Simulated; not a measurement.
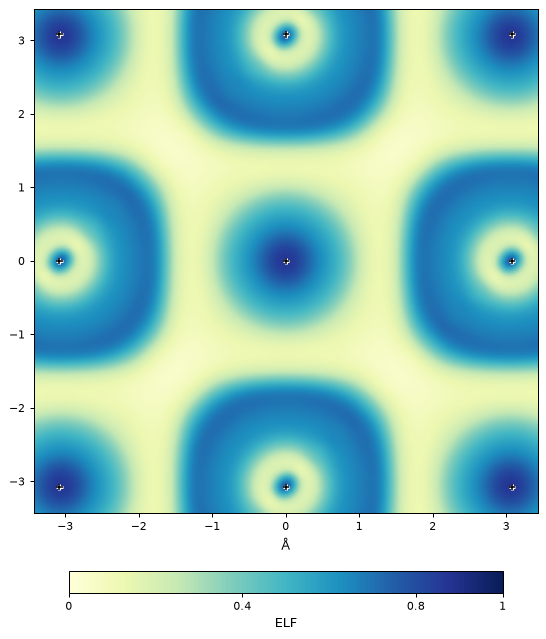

The ELF on a plane through atoms (crosses mark nuclei in the plane).

Method: DFT PBE, scalar-relativistic, plane waves, PAW.

Candidates:
A. AgI, a = 6.16 Å, b = 6.16 Å, c = 6.16 Å, α = 90.00°, β = 90.00°, γ = 90.00°. Space group Fm-3m.
B. Sr (cell with a defect), a = 11.27 Å, b = 11.27 Å, c = 11.27 Å, α = 106.60°, β = 106.60°, γ = 115.38°. 
C. CoPd, a = 2.67 Å, b = 2.67 Å, c = 3.75 Å, α = 90.00°, β = 90.00°, γ = 90.00°. Space group P4/mmm; spin-polarised.

> Which candidate gave the map?

Candidate A: AgI on the (010) plane of the conventional cell, which holds Ag and I. Ag–I (3.08 Å): the ELF is about 0.30 at the midpoint and 0.15 at its lowest between the atoms.

Cost: 3 timed runs behind this (inputs of 2 to 19 atoms) took 10 s to 3.1 min of wall time each, on 1 to 4 threads of various Arm Neoverse processors. The hosts were shared with other jobs. The program was a development build.
